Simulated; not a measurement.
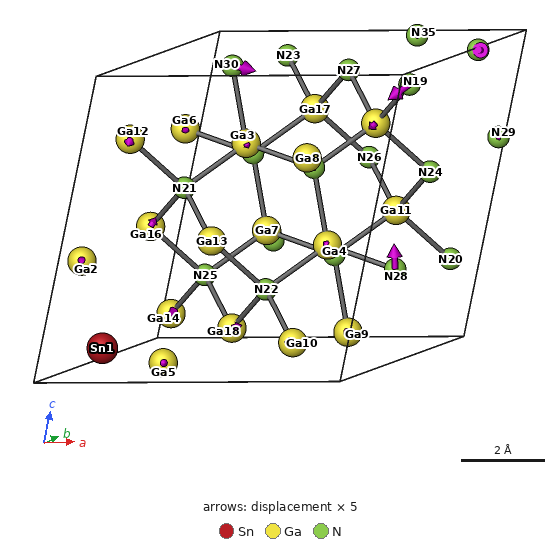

This is a relaxation of a defect cell of composition Ga$_{17}$SnN$_{18}$. The starting structure is drawn; purple arrows show the displacements, magnified 5 times.

A ball-and-stick model of the cell of the calculation, seen from a free direction.

All numbers below come from an electronic-structure code, DFT PBEsol, scalar-relativistic, plane waves, PAW. Set-up: plane-wave cutoff 420 eV; k-point mesh 2 × 2 × 2; occupations gaussian; smearing width 0.02 eV; mesh shifted by (0.5, 0.5, 0.5); collinear spin; atoms relaxed in a fixed cell; force threshold 0.03 eV/Å; at most 40 steps.

Describe the change and its energy.

Answer. The energy falls by 0.681 eV per cell of the calculation in 4 geometry steps. The largest force component goes from 2.3 to 0.0072 eV/Å. The largest move is that of an N atom, 0.14 Å along [−1 −1 −1]. Largest moves by element: N 0.14 Å, Ga 0.05 Å. Sn stays in place. The lattice vectors keep their values. Some distances before and after: N–Sn 1.953 → 2.089 Å, N–Sn 1.946 → 2.074 Å, Ga–N 1.946 → 1.919 Å, Ga–N 1.953 → 1.961 Å. Among the angles between lasting bonds that change: N–Ga–N 109.2° → 105.3°, N–Ga–N 109.8° → 106.1°, Sn–N–Ga 109.8° → 106.2°.

Limits of the set-up: the k-point mesh is coarse for a cell with partly filled bands; the periodic images lie only 7.6 Å apart, so the values are limited by the cell's size.

Time and hardware: the PBEsol relaxation behind this (36 atoms in its input) took 57 s of wall time on 8 threads of Arm Neoverse V2, with a peak memory of 1.8 GiB. The command was `dft run input.yaml --threads 8 --pin off --max-ram 16384MiB --backend cpu --events-out ev --progress --plain --runs-dir out`. The host was shared, and the program was a development build.
